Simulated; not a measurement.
Geometry relaxation of W (part 1 of 2)

The run: geometry relaxation of W (Im-3m, 3 atoms in the cell). Method and program: DFT PBEsol, scalar-relativistic, plane waves, PAW, no spin polarisation.

The structure derives from a Materials Project entry. It belongs to a series of runs on one base structure; here: 3 of 3 Mo sites taken by W, cell and atoms relaxed.

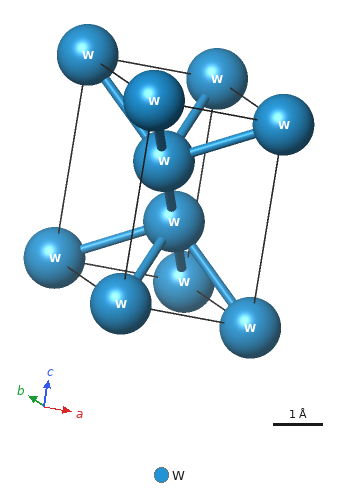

*The input geometry (ball-and-stick view of the cell of the calculation, seen slightly off an axis). An atom can appear more than once, as a periodic image.*

Near neighbours in the periodic cell (some may lie outside the picture): W has 8 W at 2.73 Å.

Input
```yaml
crystal:
  lattice:
    - [3.154381899, 0.0, 0.0]
    - [0.0, 3.154381899, 0.0]
    - [-1.5771909495, -1.5771909495, 4.7315728484]
  atoms:
    - { symbol: W, position: [0.0, 0.0, 0.0] }
    - { symbol: W, position: [0.3333333333, 0.3333333333, 0.6666666667] }
    - { symbol: W, position: [0.6666666667, 0.6666666667, 0.3333333333] }
basis:
  ecutwfc: 420
kpoints:
  mp_grid: { grid: [14, 14, 14] }
hamiltonian:
  xc: pbesol
scf:
  occupations: { method: gaussian, width: 0.1 }
output:
  forces: true
  stress: true
  eigenvalues: true
  write_density: true
  write_potential: true
  elf: true
  volumetric_format: npy
relax:
  adjacent_minimum: "off"
  f_tol: 0.015
  max_steps: 60
  cell: { stress_tol: 0.15 }
```

Run on 1 thread of AMD EPYC (Zen 3), 32 GiB of memory available, shared host.

Command:
```bash
dft run input.yaml --threads 1 --pin off --max-ram 2560MiB --backend cpu --events-out ev --progress --plain --runs-dir out
```

What the program printed
```
Engine: dft, x86_64-unknown-linux-gnu
Pseudopotentials: kind: paw
Pseudopotential: W, paw, valence charge 14, recommended cutoff 420 eV (normal), W.paw
Functional definition: PBEsol
  exchange = pbesol_x
  correlation = pbesol_c
Crystal: 3 atoms, lattice volume = 47.080 Å³
Basis set: ecut = 420 eV, 963 PW (Γ), exchange–correlation on 48×48×72 points (8 copies of the dense FFT grid, shifted against one another)
Bands: 26, of which v1, the nominal top of the filled ones, is band 21 counted from 1 (20 counted from 0)
Symmetry: 48 space group operations
Space group: Im-3m (ITA 229), of the structure as read, at distance tolerance 3.6e-5 Å
k-points: 244 of 2744
Non-local potential: W, projectors of the file, l = 0: 3, l = 1: 2, l = 2: 2, l = 3: 1
PAW form: soft (Blöchl's): semilocal exchange-correlation on the pseudo side does not see the compensation charge
PAW frozen core: W, regenerated for the run's functional, and the local potential with it (the file was generated under x = pbe(κ = 0.804, μ = 0.2195149727645171), c = pbe(β = 0.06672455060314922))
PAW one-centre angular grid: W, 590 points (default); XC on 64 Gauss nodes
Initial density: superposition of atomic densities (neutral atoms: chi_scale 0, normalization atom), corrected by the library's trained network
Initial wavefunctions: pseudopotential atomic-orbital guess
Functional: x = pbesol(κ = 0.804, μ = 0.12345679012345678), c = pbesol(β = 0.046)
SCF iter   1: F=—  HF=-30769.699340 eV  |F-HF|=—  |Δ(HF+E_count)|=         —  Δρ=1.97e-3  dr2=3.63e-4  ethr=1.77e-3  ⟨swp⟩=5.0  Hψ=26117  notcnv=0
preconditioner: auto → Kerker (q_TF=auto, 2.677 Å⁻¹)  [metal: Δε(μ)=0.001 eV  Ē_g=5.442 eV  σ=0.100 eV  W_gap=0.01  n_scr=12 (ndim 8)  ℏωp=23.0 eV  f_vac=0.000  D(μ)=1.53/eV (n_scr^D=10)]
SCF iter   2: F=—  HF=-30769.699622 eV  |F-HF|=—  |Δ(HF+E_count)|=   2.81e-4  Δρ=1.14e-3  dr2=1.29e-4  ethr=8.64e-7  ⟨swp⟩=2.1  Hψ=13452  notcnv=0
SCF iter   3: F=—  HF=-30769.699767 eV  |F-HF|=—  |Δ(HF+E_count)|=   1.45e-4  Δρ=9.70e-5  dr2=1.11e-6  ethr=3.08e-7  ⟨swp⟩=2.0  Hψ=8413  notcnv=0
SCF iter   4: F=—  HF=-30769.699758 eV  |F-HF|=—  |Δ(HF+E_count)|=   8.47e-6  Δρ=3.50e-5  dr2=1.51e-7  ethr=2.64e-9  ⟨swp⟩=1.5  Hψ=7165  notcnv=0
iter 5 did not close the SCF: its close was put off for the readings that it lacked (scf_convergence_deferred on its scf_iter line)
SCF iter   5: F=-30769.699758 eV  HF=-30769.699758 eV  |F-HF|=1.49e-10  |Δ(HF+E_count)|=   4.19e-9  Δρ=2.56e-6  dr2=8.09e-10  ethr=3.60e-10  ⟨swp⟩=1.5  Hψ=8160  notcnv=0
SCF iter   6: F=-30769.699758 eV  HF=-30769.699758 eV  |F-HF|=5.46e-11  |Δ(HF+E_count)|=  6.55e-11  Δρ=5.68e-7  dr2=5.88e-11  ethr=1.93e-12  ⟨swp⟩=6.5  Hψ=34843  notcnv=0
SCF 1 converged in 6 iterations: F = -30769.699758 eV  dr2 = 5.88e-11
  greatest PAW one-centre occupation: 1.000 electrons in one spin orbital (limit 2), on the W atom at site 2 (counted from 0), in its partial waves of l = 0
relax step   1: F+E_penalty+E_count = -30769.69975846 eV  Δ(F+E_penalty+E_count) = +0.000e0 eV  max|allowed force component| = 6.930e-30 eV/Å  Δτ_max = 0.0000 Å  P = -0.039 GPa  Ω = 47.080 Å³  (6 SCF iters, accepted)
Crystal: 3 atoms, lattice volume = 47.057 Å³
Basis set: ecut = 420 eV, 923 PW (Γ), exchange–correlation on 48×48×72 points (8 copies of the dense FFT grid, shifted against one another)
Initial density: handed on by an earlier stage of this run
Initial wavefunctions: those handed on with the density
iter 1 solved again at ethr=1.68e-7 eV; its pass at ethr=3.10e-3 eV (dr2=7.08e-5 eV) is discarded
SCF iter   1: F=—  HF=-30769.699213 eV  |F-HF|=—  |Δ(HF+E_count)|=         —  Δρ=5.82e-4  dr2=5.91e-5  ethr=1.68e-7  ⟨swp⟩=3.1  Hψ=34202  notcnv=0
preconditioner: auto → Kerker (q_TF=auto, 2.677 Å⁻¹)  [metal: Δε(μ)=0.004 eV  Ē_g=5.445 eV  σ=0.100 eV  W_gap=0.02  n_scr=12 (ndim 8)  ℏωp=23.0 eV  f_vac=0.000  D(μ)=1.48/eV (n_scr^D=10)]
SCF iter   2: F=—  HF=-30769.699206 eV  |F-HF|=—  |Δ(HF+E_count)|=   6.63e-6  Δρ=3.39e-4  dr2=2.16e-5  ethr=1.41e-7  ⟨swp⟩=1.0  Hψ=6344  notcnv=0
SCF iter   3: F=—  HF=-30769.699202 eV  |F-HF|=—  |Δ(HF+E_count)|=   3.93e-6  Δρ=2.76e-5  dr2=1.81e-7  ethr=5.14e-8  ⟨swp⟩=1.2  Hψ=6441  notcnv=0
iter 4 did not close the SCF: its close was put off for the readings that it lacked (scf_convergence_deferred on its scf_iter line)
SCF iter   4: F=-30769.699202 eV  HF=-30769.699202 eV  |F-HF|=1.11e-9  |Δ(HF+E_count)|=   5.48e-8  Δρ=4.43e-6  dr2=4.87e-9  ethr=4.31e-10  ⟨swp⟩=2.3  Hψ=9546  notcnv=0
iter 5 did not close the SCF: its close was put off for the readings that it lacked (scf_convergence_deferred on its scf_iter line)
SCF iter   5: F=-30769.699202 eV  HF=-30769.699202 eV  |F-HF|=2.91e-11  |Δ(HF+E_count)|=  8.11e-10  Δρ=6.48e-7  dr2=1.17e-10  ethr=1.16e-11  ⟨swp⟩=1.9  Hψ=7987  notcnv=0
SCF iter   6: F=-30769.699202 eV  HF=-30769.699202 eV  |F-HF|=7.28e-12  |Δ(HF+E_count)|=  1.09e-11  Δρ=9.16e-8  dr2=3.15e-12  ethr=1.00e-12  ⟨swp⟩=5.0  Hψ=27976  notcnv=0
SCF 2 converged in 6 iterations: F = -30769.699202 eV  dr2 = 3.15e-12
relax step   2: F+E_penalty+E_count = -30769.69920194 eV  Δ(F+E_penalty+E_count) = +5.565e-4 eV  max|allowed force component| = 1.998e-29 eV/Å  Δτ_max = 0.0000 Å  P = +0.117 GPa  Ω = 47.057 Å³  energy of the carried Pulay correction = +8.959e-6 eV  (6 SCF iters, dr2 threshold 1.51e-7 eV, rejected (line search))
Crystal: 3 atoms, lattice volume = 47.074 Å³
iter 1 solved again at ethr=1.03e-7 eV; its pass at ethr=3.10e-3 eV (dr2=4.33e-5 eV) is discarded
SCF iter   1: F=—  HF=-30769.699821 eV  |F-HF|=—  |Δ(HF+E_count)|=         —  Δρ=4.49e-4  dr2=3.52e-5  ethr=1.03e-7  ⟨swp⟩=3.1  Hψ=34114  notcnv=0
preconditioner: auto → Kerker (q_TF=auto, 2.677 Å⁻¹)  [metal: Δε(μ)=0.007 eV  Ē_g=5.442 eV  σ=0.100 eV  W_gap=0.04  n_scr=12 (ndim 8)  ℏωp=23.0 eV  f_vac=0.000  D(μ)=1.52/eV (n_scr^D=10)]
SCF iter   2: F=—  HF=-30769.699817 eV  |F-HF|=—  |Δ(HF+E_count)|=   4.51e-6  Δρ=2.61e-4  dr2=1.28e-5  ethr=8.38e-8  ⟨swp⟩=1.0  Hψ=6344  notcnv=0
SCF iter   3: F=—  HF=-30769.699814 eV  |F-HF|=—  |Δ(HF+E_count)|=   2.40e-6  Δρ=2.13e-5  dr2=1.07e-7  ethr=3.06e-8  ⟨swp⟩=1.2  Hψ=6428  notcnv=0
SCF iter   4: F=—  HF=-30769.699814 eV  |F-HF|=—  |Δ(HF+E_count)|=   2.10e-7  Δρ=3.39e-6  dr2=2.90e-9  ethr=2.55e-10  ⟨swp⟩=2.3  Hψ=9850  notcnv=0
iter 5 did not close the SCF: its close was put off for the readings that it lacked (scf_convergence_deferred on its scf_iter line)
SCF iter   5: F=-30769.699814 eV  HF=-30769.699814 eV  |F-HF|=3.64e-12  |Δ(HF+E_count)|=  4.84e-10  Δρ=5.19e-7  dr2=7.48e-11  ethr=6.90e-12  ⟨swp⟩=1.9  Hψ=7757  notcnv=0
SCF iter   6: F=-30769.699814 eV  HF=-30769.699814 eV  |F-HF|=3.64e-12  |Δ(HF+E_count)|=  1.09e-11  Δρ=7.25e-8  dr2=1.95e-12  ethr=1.00e-12  ⟨swp⟩=5.0  Hψ=27311  notcnv=0
SCF 3 converged in 6 iterations: F = -30769.699814 eV  dr2 = 1.95e-12
relax step   3: F+E_penalty+E_count = -30769.69981448 eV  Δ(F+E_penalty+E_count) = -5.602e-5 eV  max|allowed force component| = 3.896e-29 eV/Å  Δτ_max = 0.0000 Å  P = -0.003 GPa  Ω = 47.074 Å³  energy of the carried Pulay correction = +2.114e-6 eV  (6 SCF iters, accepted)
Initial wavefunctions: pseudopotential atomic-orbital guess (no wavefunctions were taken with the density)
iter 1 solved again at ethr=6.53e-9 eV; its pass at ethr=3.10e-3 eV (dr2=2.74e-6 eV) is discarded
SCF iter   1: F=—  HF=-30769.699811 eV  |F-HF|=—  |Δ(HF+E_count)|=         —  Δρ=2.25e-6  dr2=3.15e-10  ethr=6.53e-9  ⟨swp⟩=4.1  Hψ=45388  notcnv=0
preconditioner: auto → Kerker (q_TF=auto, 2.677 Å⁻¹)  [metal: Δε(μ)=0.006 eV  Ē_g=5.442 eV  σ=0.100 eV  W_gap=0.04  n_scr=12 (ndim 8)  ℏωp=23.0 eV  f_vac=0.000  D(μ)=1.52/eV (n_scr^D=10)]
iter 2 did not close the SCF: its close was put off for the readings that it lacked (scf_convergence_deferred on its scf_iter line)
SCF iter   2: F=-30769.699812 eV  HF=-30769.699812 eV  |F-HF|=3.64e-11  |Δ(HF+E_count)|=   2.00e-7  Δρ=1.26e-6  dr2=9.31e-11  ethr=1.00e-12  ⟨swp⟩=3.1  Hψ=13439  notcnv=0
iter 3 did not close the SCF: its close was put off for the readings that it lacked (scf_convergence_deferred on its scf_iter line)
SCF iter   3: F=-30769.699812 eV  HF=-30769.699812 eV  |F-HF|=3.64e-11  |Δ(HF+E_count)|=  3.27e-11  Δρ=1.01e-7  dr2=1.68e-12  ethr=1.00e-12  ⟨swp⟩=1.0  Hψ=6344  notcnv=0
iter 4 did not close the SCF: its close was put off for the readings that it lacked (scf_convergence_deferred on its scf_iter line)
SCF iter   4: F=-30769.699812 eV  HF=-30769.699812 eV  |F-HF|=3.64e-12  |Δ(HF+E_count)|=  1.09e-11  Δρ=2.95e-8  dr2=2.08e-13  ethr=1.00e-12  ⟨swp⟩=1.0  Hψ=6344  notcnv=0
iter 5 did not close the SCF: its close was put off for the readings that it lacked (scf_convergence_deferred on its scf_iter line)
SCF iter   5: F=-30769.699812 eV  HF=-30769.699812 eV  |F-HF|=0.00e0  |Δ(HF+E_count)|=  3.64e-12  Δρ=7.06e-9  dr2=1.89e-14  ethr=1.00e-12  ⟨swp⟩=1.0  Hψ=6344  notcnv=0
SCF iter   6: F=-30769.699812 eV  HF=-30769.699812 eV  |F-HF|=3.64e-12  |Δ(HF+E_count)|=    0.00e0  Δρ=1.08e-9  dr2=4.18e-16  ethr=1.00e-12  ⟨swp⟩=3.0  Hψ=20592  notcnv=0
SCF 4 converged in 6 iterations: F = -30769.699812 eV  dr2 = 4.18e-16
relax step   4: F+E_penalty+E_count = -30769.69981151 eV  Δ(F+E_penalty+E_count) = +2.965e-6 eV  max|allowed force component| = 4.348e-29 eV/Å  Δτ_max = 0.0000 Å  P = -0.003 GPa  Ω = 47.074 Å³  stress off target by 2.86e-3 GPa  SCF on the basis re-selected at this cell (its energy is not comparable with the rows above)  (6 SCF iters)
```

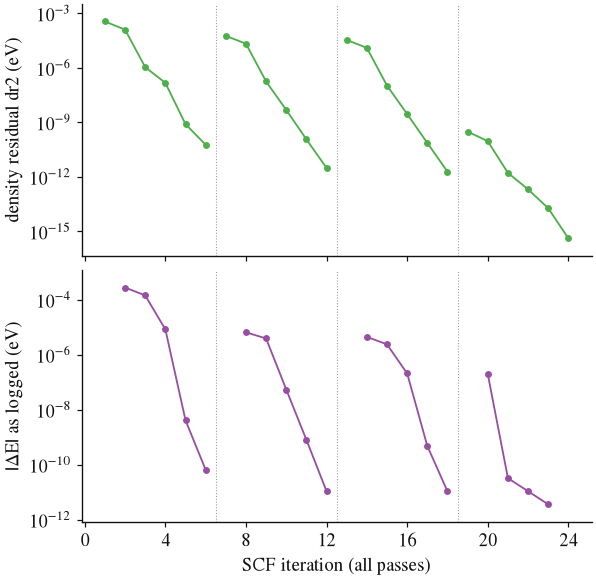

*Convergence of the self-consistent field: density residual dr2 and size of the energy change against the SCF iteration. The dotted lines part the SCF passes of the relaxation: geometry steps, rejected trials and re-solves on a re-selected basis.*

The passes take 6, 6, 6 and 6 iterations.

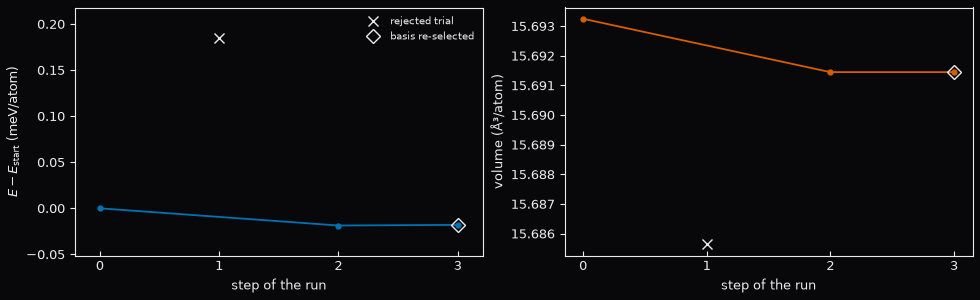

*Progress of the relaxation, step by step (the first geometry is step 0 here and step 1 in the log).*

The energy falls by next to nothing (0.0 meV per atom) in 2 geometry steps. All forces vanish by symmetry, so only the cell relaxes. The pressure goes from −0.04 to 0.00 GPa. The line search rejected the trial step at point 1 (counted from 0) and went back. The atoms keep their places relative to the cell (all moves are under 0.005 Å). The space group, which depends on the tolerance, stays Im-3m (No. 229). A last SCF at the same geometry on a re-selected plane-wave basis shifts the energy by +0.0 meV per atom.

Run time: the PBEsol cell relaxation behind this (3 atoms in its input) took 55 s (wall time) on one thread of AMD EPYC 7R43 (Zen 3). The machine was shared with other jobs. The program was a development build.
